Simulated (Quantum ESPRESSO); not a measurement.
# Band-structure run, with input and output: CrClO (part 1 of 2)

The run: band-structure run of CrClO (Pmmn, 6 atoms in the cell). Method and program: Kohn-Sham DFT of a periodic cell, r2SCAN, SG15 PBE 1.2, spin-polarised (Quantum ESPRESSO 7.5).

The structure derives from a Materials Project entry.

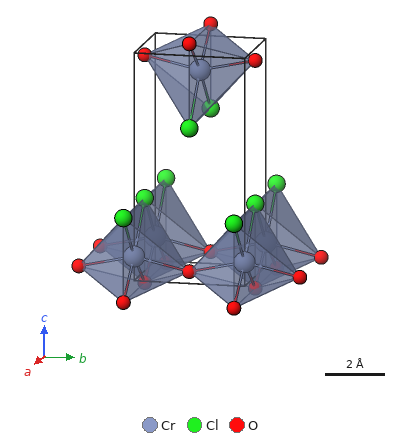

**Figure 1.** The structure as given in the input (polyhedral view of the cell of the calculation, seen slightly off an axis; polyhedra are completed across the faces of the cell).

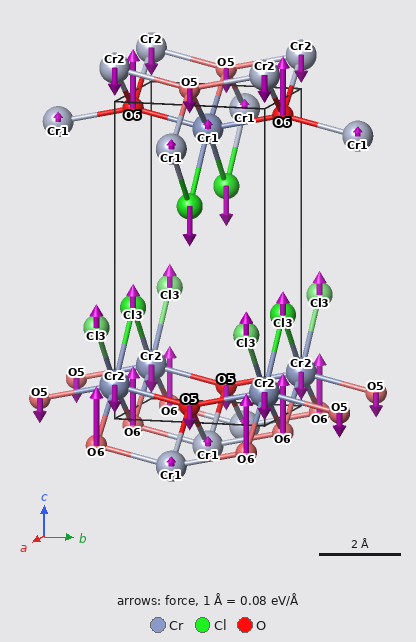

**Figure 2.** Forces on the atoms as pink arrows (ball-and-stick view of the cell of the calculation, seen slightly off an axis; neighbours outside the cell are drawn fainter; atoms are numbered from 1 in the order of the input). The largest act on O6 (0.12 eV/Å); Cl4 (0.08 eV/Å); Cr2 (0.06 eV/Å); O5 (0.05 eV/Å), among others. 

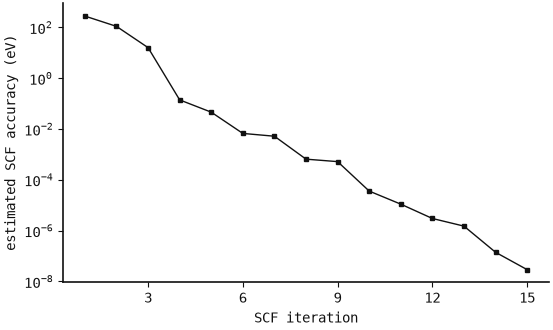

**Figure 3.** Convergence of the self-consistent field: estimated SCF accuracy against the iteration. The field takes 15 iterations in all.

The input and output of the run follow.

The input:
```
&CONTROL
  calculation = 'scf'
  prefix = 'pwscf'
  outdir = './tmp'
  pseudo_dir = './pseudo'
  tprnfor = .true.
  disk_io = 'low'
/
&SYSTEM
  ibrav = 0
  celldm(1) = 8
  nat = 6
  ntyp = 3
  ecutwfc = 88
  nbnd = 40
  input_dft = 'r2scan'
  occupations = 'smearing'
  smearing = 'fd'
  degauss = 0.00367493
  nspin = 2
  starting_magnetization(1) = 0.2143
  starting_magnetization(2) = 0
  starting_magnetization(3) = 0
  nosym = .true.
/
&ELECTRONS
  conv_thr = 1d-08
  electron_maxstep = 120
  mixing_beta = 0.3
/
ATOMIC_SPECIES
Cr    51.9961 Cr_ONCV_PBE-1.2.upf
Cl    35.4500 Cl_ONCV_PBE-1.2.upf
O     15.9990 O_ONCV_PBE-1.2.upf
CELL_PARAMETERS alat
  0.7535461548307   0.0000000000000   0.0000000000000
  0.0000000000000   0.9133425581106   0.0000000000000
  0.0000000000000   0.0000000000000   1.8784965310651
ATOMIC_POSITIONS crystal
Cr     0.5000000000    0.5000000000    0.8939596800
Cr     0.0000000000    0.0000000000    0.1060403200
Cl     0.5000000000    0.0000000000    0.3185780600
Cl     0.0000000000    0.5000000000    0.6814219400
O      0.0000000000    0.5000000000    0.0521821000
O      0.5000000000    0.0000000000    0.9478179000
K_POINTS automatic
3 3 2 0 0 0
```

File bands.in:
```
&CONTROL
  calculation = 'bands'
  prefix = 'pwscf'
  outdir = './tmp'
  pseudo_dir = './pseudo'
  disk_io = 'low'
  verbosity = 'high'
/
&SYSTEM
  ibrav = 0
  celldm(1) = 8
  nat = 6
  ntyp = 3
  ecutwfc = 88
  nbnd = 40
  input_dft = 'r2scan'
  occupations = 'smearing'
  smearing = 'fd'
  degauss = 0.00367493
  nspin = 2
  starting_magnetization(1) = 0.2143
  starting_magnetization(2) = 0
  starting_magnetization(3) = 0
  nosym = .true.
/
&ELECTRONS
  conv_thr = 1d-08
  electron_maxstep = 120
  mixing_beta = 0.3
  diago_full_acc = .true.
  startingwfc = 'random'
/
ATOMIC_SPECIES
Cr    51.9961 Cr_ONCV_PBE-1.2.upf
Cl    35.4500 Cl_ONCV_PBE-1.2.upf
O     15.9990 O_ONCV_PBE-1.2.upf
CELL_PARAMETERS alat
  0.7535461548307   0.0000000000000   0.0000000000000
  0.0000000000000   0.9133425581106   0.0000000000000
  0.0000000000000   0.0000000000000   1.8784965310651
ATOMIC_POSITIONS crystal
Cr     0.5000000000    0.5000000000    0.8939596800
Cr     0.0000000000    0.0000000000    0.1060403200
Cl     0.5000000000    0.0000000000    0.3185780600
Cl     0.0000000000    0.5000000000    0.6814219400
O      0.0000000000    0.5000000000    0.0521821000
O      0.5000000000    0.0000000000    0.9478179000
K_POINTS crystal
60
 0.0000000000  0.0000000000  0.0000000000 1
 0.0833333333  0.0000000000  0.0000000000 1
 0.1666666667  0.0000000000  0.0000000000 1
 0.2500000000  0.0000000000  0.0000000000 1
 0.3333333333  0.0000000000  0.0000000000 1
 0.4166666667  0.0000000000  0.0000000000 1
 0.5000000000  0.0000000000  0.0000000000 1
 0.5000000000  0.1000000000  0.0000000000 1
 0.5000000000  0.2000000000  0.0000000000 1
 0.5000000000  0.3000000000  0.0000000000 1
 0.5000000000  0.4000000000  0.0000000000 1
 0.5000000000  0.5000000000  0.0000000000 1
 0.4166666667  0.5000000000  0.0000000000 1
 0.3333333333  0.5000000000  0.0000000000 1
 0.2500000000  0.5000000000  0.0000000000 1
 0.1666666667  0.5000000000  0.0000000000 1
 0.0833333333  0.5000000000  0.0000000000 1
 0.0000000000  0.5000000000  0.0000000000 1
 0.0000000000  0.4000000000  0.0000000000 1
 0.0000000000  0.3000000000  0.0000000000 1
 0.0000000000  0.2000000000  0.0000000000 1
 0.0000000000  0.1000000000  0.0000000000 1
 0.0000000000  0.0000000000  0.0000000000 1
 0.0000000000  0.0000000000  0.2500000000 1
 0.0000000000  0.0000000000  0.5000000000 1
 0.0833333333  0.0000000000  0.5000000000 1
 0.1666666667  0.0000000000  0.5000000000 1
 0.2500000000  0.0000000000  0.5000000000 1
 0.3333333333  0.0000000000  0.5000000000 1
 0.4166666667  0.0000000000  0.5000000000 1
 0.5000000000  0.0000000000  0.5000000000 1
 0.5000000000  0.1000000000  0.5000000000 1
 0.5000000000  0.2000000000  0.5000000000 1
 0.5000000000  0.3000000000  0.5000000000 1
 0.5000000000  0.4000000000  0.5000000000 1
 0.5000000000  0.5000000000  0.5000000000 1
 0.4285714286  0.5000000000  0.5000000000 1
 0.3571428571  0.5000000000  0.5000000000 1
 0.2857142857  0.5000000000  0.5000000000 1
 0.2142857143  0.5000000000  0.5000000000 1
 0.1428571429  0.5000000000  0.5000000000 1
 0.0714285714  0.5000000000  0.5000000000 1
 0.0000000000  0.5000000000  0.5000000000 1
 0.0000000000  0.4166666667  0.5000000000 1
 0.0000000000  0.3333333333  0.5000000000 1
 0.0000000000  0.2500000000  0.5000000000 1
 0.0000000000  0.1666666667  0.5000000000 1
 0.0000000000  0.0833333333  0.5000000000 1
 0.0000000000  0.0000000000  0.5000000000 1
 0.0000000000  0.5000000000  0.0000000000 1
 0.0000000000  0.5000000000  0.1666666667 1
 0.0000000000  0.5000000000  0.3333333333 1
 0.0000000000  0.5000000000  0.5000000000 1
 0.5000000000  0.0000000000  0.5000000000 1
 0.5000000000  0.0000000000  0.3333333333 1
 0.5000000000  0.0000000000  0.1666666667 1
 0.5000000000  0.0000000000  0.0000000000 1
 0.5000000000  0.5000000000  0.0000000000 1
 0.5000000000  0.5000000000  0.2500000000 1
 0.5000000000  0.5000000000  0.5000000000 1
```

Launched with:
```bash
OMP_NUM_THREADS=1 mpirun -n 2 pw.x -in pw.in > pw.out
OMP_NUM_THREADS=1 mpirun -n 2 pw.x -nk 2 -in bands.in > bands.out
```

What the program printed:
```
This program is part of the open-source Quantum ESPRESSO suite
     for quantum simulation of materials; please cite
         "P. Giannozzi et al., J. Phys.:Condens. Matter 21 395502 (2009);
         "P. Giannozzi et al., J. Phys.:Condens. Matter 29 465901 (2017);
         "P. Giannozzi et al., J. Chem. Phys. 152 154105 (2020);
          URL
     in publications or presentations arising from this work. More details at

     IMPORTANT: XC functional enforced from input :
     Exchange-correlation= R2SCAN
                           (   0   0   0   0   0 497 498)
     Any further DFT definition will be discarded
     Please, verify this is what you really want

     Subspace diagonalization in iterative solution of the eigenvalue problem:
     a serial algorithm will be used

     --------------------
     sticks:   dense  smooth     PW     G-vecs:    dense   smooth      PW
     Min         615     615    170                36870    36870    5394
     Max         616     616    171                36873    36873    5397
     Sum        1231    1231    341                73743    73743   10791

     Using Slab Decomposition

     bravais-lattice index     =            0
     lattice parameter (alat)  =       8.0000  a.u.
     unit-cell volume          =     661.9481 (a.u.)^3
     number of atoms/cell      =            6
     number of atomic types    =            3
     number of electrons       =        54.00
     number of Kohn-Sham states=           40
     kinetic-energy cutoff     =      88.0000  Ry
     charge density cutoff     =     352.0000  Ry
     scf convergence threshold =      1.0E-08
     mixing beta               =       0.3000
     number of iterations used =            8  plain     mixing
     Exchange-correlation= R2SCAN
                           (   0   0   0   0   0 497 498)

     celldm(1)=   8.000000  celldm(2)=   0.000000  celldm(3)=   0.000000
     celldm(4)=   0.000000  celldm(5)=   0.000000  celldm(6)=   0.000000

     crystal axes: (cart. coord. in units of alat)
               a(1) = (   0.753546   0.000000   0.000000 )
               a(2) = (   0.000000   0.913343   0.000000 )
               a(3) = (   0.000000   0.000000   1.878497 )

     reciprocal axes: (cart. coord. in units 2 pi/alat)
               b(1) = (  1.327059  0.000000  0.000000 )
               b(2) = (  0.000000  1.094879  0.000000 )
               b(3) = (  0.000000  0.000000  0.532341 )

     PseudoPot. # 1 for Cr read from file:
     Cr_ONCV_PBE-1.2.upf
     Pseudo is Norm-conserving, Zval = 14.0
     Generated using ONCVPSP code by D. R. Hamann
     Using radial grid of  602 points,  6 beta functions with:
                l(1) =   0
                l(2) =   0
                l(3) =   1
                l(4) =   1
                l(5) =   2
                l(6) =   2

     PseudoPot. # 2 for Cl read from file:
     Cl_ONCV_PBE-1.2.upf
     Pseudo is Norm-conserving, Zval =  7.0
     Generated using ONCVPSP code by D. R. Hamann
     Using radial grid of  602 points,  4 beta functions with:
                l(1) =   0
                l(2) =   0
                l(3) =   1
                l(4) =   1

     PseudoPot. # 3 for O  read from file:
     O_ONCV_PBE-1.2.upf
     Pseudo is Norm-conserving, Zval =  6.0
     Generated using ONCVPSP code by D. R. Hamann
     Using radial grid of  602 points,  4 beta functions with:
                l(1) =   0
                l(2) =   0
                l(3) =   1
                l(4) =   1

     atomic species   valence    mass     pseudopotential
     Cr               14.00    51.99610     Cr( 1.00)
     Cl                7.00    35.45000     Cl( 1.00)
     O                 6.00    15.99900     O ( 1.00)

     Starting magnetic structure
     atomic species   magnetization
     Cr              0.214
     Cl              0.000
     O               0.000

     No symmetry found

   Cartesian axes

     site n.     atom                  positions (alat units)
         1        Cr     tau(   1) = (   0.3767731   0.4566713   1.6793002  )
         2        Cr     tau(   2) = (   0.0000000   0.0000000   0.1991964  )
         3        Cl     tau(   3) = (   0.3767731   0.0000000   0.5984478  )
         4        Cl     tau(   4) = (   0.0000000   0.4566713   1.2800488  )
         5        O      tau(   5) = (   0.0000000   0.4566713   0.0980239  )
         6        O      tau(   6) = (   0.3767731   0.0000000   1.7804726  )

     number of k points=    10  Fermi-Dirac smearing, width (Ry)=  0.0037
                       cart. coord. in units 2pi/alat
        k(    1) = (   0.0000000   0.0000000   0.0000000), wk =   0.0555556
        k(    2) = (   0.0000000   0.0000000  -0.2661703), wk =   0.0555556
        k(    3) = (   0.0000000   0.3649598   0.0000000), wk =   0.1111111
        k(    4) = (   0.0000000   0.3649598  -0.2661703), wk =   0.1111111
        k(    5) = (   0.4423529   0.0000000   0.0000000), wk =   0.1111111
        k(    6) = (   0.4423529   0.0000000  -0.2661703), wk =   0.1111111
        k(    7) = (   0.4423529   0.3649598   0.0000000), wk =   0.1111111
        k(    8) = (   0.4423529   0.3649598  -0.2661703), wk =   0.1111111
        k(    9) = (   0.4423529  -0.3649598   0.0000000), wk =   0.1111111
        k(   10) = (   0.4423529  -0.3649598  -0.2661703), wk =   0.1111111

     Dense  grid:    73743 G-vectors     FFT dimensions: (  40,  45,  90)

     WARNING: libxc functional with ID  497 depends
      on external parameters: check the user_guide of
      QE if you need to modify them or to check their
      default values.

     WARNING: libxc functional with ID  498 depends
      on external parameters: check the user_guide of
      QE if you need to modify them or to check their
      default values.
     Generating pointlists ...
     new r_m :   0.1929 (alat units)  1.5436 (a.u.) for type    1
     new r_m :   0.2264 (alat units)  1.8116 (a.u.) for type    2
     new r_m :   0.1929 (alat units)  1.5436 (a.u.) for type    3

     Initial potential from superposition of free atoms

     starting charge      53.8536, renormalised to      54.0000
     Starting wfcs are random

     Self-consistent Calculation

     iteration #  1     ecut=    88.00 Ry     beta= 0.30
     Davidson diagonalization with overlap
     ethr =  1.00E-02,  avg # of iterations = 10.7

     total energy              =    -459.64033365 Ry
     estimated scf accuracy    <      20.59794727 Ry

     total magnetization       =     6.00 Bohr mag/cell
     absolute magnetization    =     6.30 Bohr mag/cell

     iteration #  2     ecut=    88.00 Ry     beta= 0.30
     Davidson diagonalization with overlap
     ethr =  1.00E-02,  avg # of iterations =  1.0

     total energy              =    -459.95365566 Ry
     estimated scf accuracy    <       7.93197267 Ry

     total magnetization       =     6.00 Bohr mag/cell
     absolute magnetization    =     6.41 Bohr mag/cell

     iteration #  3     ecut=    88.00 Ry     beta= 0.30
     Davidson diagonalization with overlap
     ethr =  1.00E-02,  avg # of iterations =  1.0

     total energy              =    -460.03525793 Ry
     estimated scf accuracy    <       1.18665375 Ry

     total magnetization       =     6.00 Bohr mag/cell
     absolute magnetization    =     6.44 Bohr mag/cell

     iteration #  4     ecut=    88.00 Ry     beta= 0.30
     Davidson diagonalization with overlap
     ethr =  2.20E-03,  avg # of iterations =  1.0

     total energy              =    -460.04508877 Ry
     estimated scf accuracy    <       0.00998580 Ry

     total magnetization       =     6.00 Bohr mag/cell
     absolute magnetization    =     6.42 Bohr mag/cell

     iteration #  5     ecut=    88.00 Ry     beta= 0.30
     Davidson diagonalization with overlap
     ethr =  1.85E-05,  avg # of iterations =  7.5

     total energy              =    -460.04681105 Ry
     estimated scf accuracy    <       0.00339293 Ry

     total magnetization       =     6.00 Bohr mag/cell
     absolute magnetization    =     6.41 Bohr mag/cell

     iteration #  6     ecut=    88.00 Ry     beta= 0.30
     Davidson diagonalization with overlap
     ethr =  6.28E-06,  avg # of iterations =  1.9

     total energy              =    -460.04704442 Ry
     estimated scf accuracy    <       0.00048954 Ry

     total magnetization       =     6.00 Bohr mag/cell
     absolute magnetization    =     6.38 Bohr mag/cell

     iteration #  7     ecut=    88.00 Ry     beta= 0.30
     Davidson diagonalization with overlap
     c_bands:  1 eigenvalues not converged
     ethr =  9.07E-07,  avg # of iterations =  3.2

     total energy              =    -460.04714798 Ry
     estimated scf accuracy    <       0.00037855 Ry

     total magnetization       =     6.00 Bohr mag/cell
     absolute magnetization    =     6.38 Bohr mag/cell

     iteration #  8     ecut=    88.00 Ry     beta= 0.30
     Davidson diagonalization with overlap
     ethr =  7.01E-07,  avg # of iterations =  1.1

     total energy              =    -460.04717194 Ry
     estimated scf accuracy    <       0.00004768 Ry

     total magnetization       =     6.00 Bohr mag/cell
     absolute magnetization    =     6.37 Bohr mag/cell

     iteration #  9     ecut=    88.00 Ry     beta= 0.30
     Davidson diagonalization with overlap
     ethr =  8.83E-08,  avg # of iterations =  1.3

     total energy              =    -460.04717316 Ry
     estimated scf accuracy    <       0.00003823 Ry
```

The r2SCAN band structure behind this (6 atoms in its input) took 19 min on 2 MPI ranks of Arm Neoverse V2. The host was shared with other jobs.
